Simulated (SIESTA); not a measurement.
**CdS: 7 runs along one coordinate**

System: CdS (P3m1, 2 atoms in the cell).
Method: Kohn-Sham DFT of a periodic cell, PBE, PseudoDojo 0.4 standard, converted to PSML, no spin polarisation (SIESTA 5.4.2).

The 7 runs differ only in the geometry, by an even scaling of the cell at fixed fractional positions. The structure derives from a Materials Project entry.

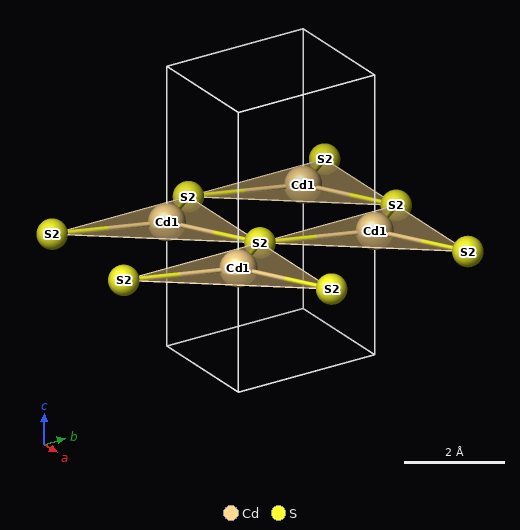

Figure 1. The structure of run 4 (polyhedral view of the cell of the calculation, seen slightly off an axis; polyhedra are completed across the faces of the cell; atoms are numbered from 1 in the order of the input).

### The input of run 4
```
SystemName                      CdS
SystemLabel                     CdS
NumberOfSpecies                 2
NumberOfAtoms                   2
%block ChemicalSpeciesLabel
  1  48 Cd
  2  16 S
%endblock ChemicalSpeciesLabel

UseStructFile                   true

%block kgrid.MonkhorstPack
    7   0   0  0.0
    0   7   0  0.0
    0   0   5  0.0
%endblock kgrid.MonkhorstPack
XC.Functional                   GGA
XC.Authors                      PBE
PAO.BasisSize                   DZP
PAO.EnergyShift                 0.002 Ry
Mesh.Cutoff                     800 Ry
OccupationFunction              FD
ElectronicTemperature           0.05 eV
MaxSCFIterations                120
SCF.MustConverge                false
SCF.Mixer.Method                Pulay
SCF.Mixer.Weight                0.25
SCF.Mixer.History               8
SCF.DM.Tolerance                5.0e-05
SCF.H.Tolerance                 1.0e-03 eV
WriteForces                     true
Charge.Mulliken                 end
Charge.Hirshfeld                end
Charge.Voronoi                  end
SaveRho                         true
SaveElectrostaticPotential      true
```

### File CdS.STRUCT_IN of run 4
```
   4.2611695877     0.0000000000     0.0000000000
  -2.1305847939     3.6902811128     0.0000000000
   0.0000000000     0.0000000000     5.8041729400
2
1  48    0.0000000000     0.0000000000     0.4426919200
2  16    0.6666666667     0.3333333333     0.4343080800
```

Command:
```bash
siesta < CdS.fdf > CdS.out 2>&1
```

Run 3 has the same physical settings and fractional positions; its lattice vectors (Å) are:
```
   4.232570    0.000000    0.000000
  -2.116285    3.665513    0.000000
   0.000000    0.000000    5.765218
```

### Results, with one run withheld

| run | volume per atom (Å³) | free energy per atom, from the lowest run given (meV) | pressure (GPa) | gap on the mesh (eV) |
| --- | --- | --- | --- | --- |
| 1 | 42.897 | 23.43 | 2.49 | 1.87 |
| 2 | 43.810 | 11.55 | 1.70 | 1.81 |
| 3 | 44.722 | ? | ? | ? |
| 4 | 45.635 | 0.26 | 0.33 | 1.63 |
| 5 | 46.548 | 0.00 | −0.23 | 1.54 |
| 6 | 47.460 | 2.84 | −0.75 | 1.45 |
| 7 | 48.373 | 8.48 | −1.21 | 1.37 |

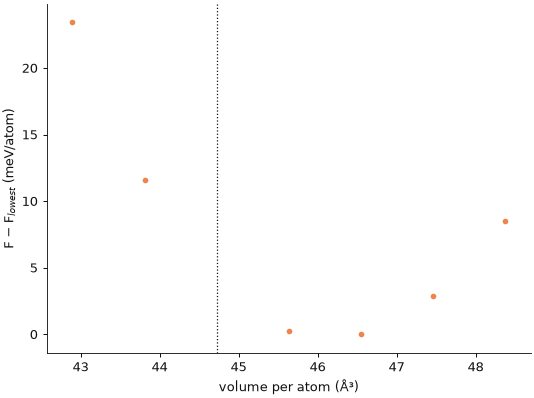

Figure 2. Free energy per atom of the runs given; the dotted line marks run 3.

Fit the runs given and predict run 3.

A cubic polynomial in V^(−2/3) (the Birch–Murnaghan form), fitted to the 6 runs given, misses them by under 0.01 meV per atom. With x = V^(−2/3) − 0.07821 Å⁻², it reads F = 0.094169 + 1544.6 x + 1.5546e+06 x² + 4.5063e+06 x³ (meV per atom). At run 3 it gives 3.98 meV per atom, and the run itself gives 3.94. The slope of the fit gives a pressure −dF/dV of 0.98 GPa there, and the run prints 0.98 GPa. The fit has its minimum at 46.160 Å³ per atom, where V d²F/dV² gives 28.8 GPa. Cell shape and fractional positions are held, so this is the stiffness under even scaling; the relaxed bulk modulus wasn't computed and can be far lower in a crystal of layers, chains or molecules like this one. The gap on the mesh goes, without turning, from 1.87 eV in run 1 to 1.37 eV in run 7; run 3 has 1.72 eV. These are gaps of this functional on this mesh, which can miss the band edges; they aren't the measured gap.

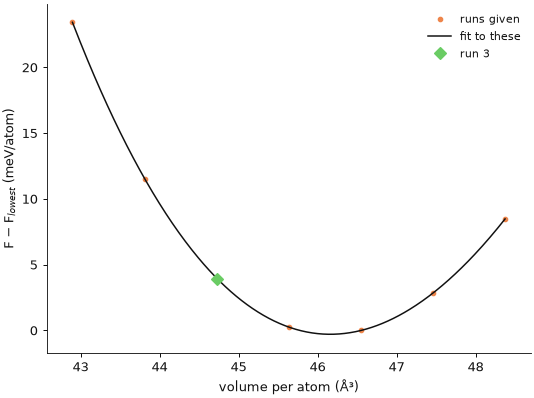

Figure 3. The fit and the withheld run.

### Some lines of the output (run 3)
```
[...]
outcell: Cell volume (Ang**3)        :     89.4447
stepf: Fermi-Dirac step function
siesta: Etot    =     -5069.443931
siesta: FreeEng =     -5069.443931
        iscf     Eharris(eV)        E_KS(eV)     FreeEng(eV)     dDmax    Ef(eV) dHmax(eV)
siesta: E_KS(eV) =            -5071.4165
siesta: E_KS - E_eggbox =     -5071.4165
siesta: Etot    =     -5071.416463
siesta: FreeEng =     -5071.416463
siesta:         Fermi =      -4.710755
siesta: Cell volume =         89.444716 Ang**3
    Orbital volume contribution        =           1.665991 eV
```

Notes: Points of doubt noted for this run: mulliken charges of long orbitals. With a small basis of atomic orbitals these values can differ much from converged plane-wave results.

Run times: 7 timed runs behind this (PBE single point; inputs of 2 atoms) took 19 to 23 s of wall time each (median 19 s), on one thread of Arm Neoverse V1. The hosts were shared with other jobs, which can slow a run.
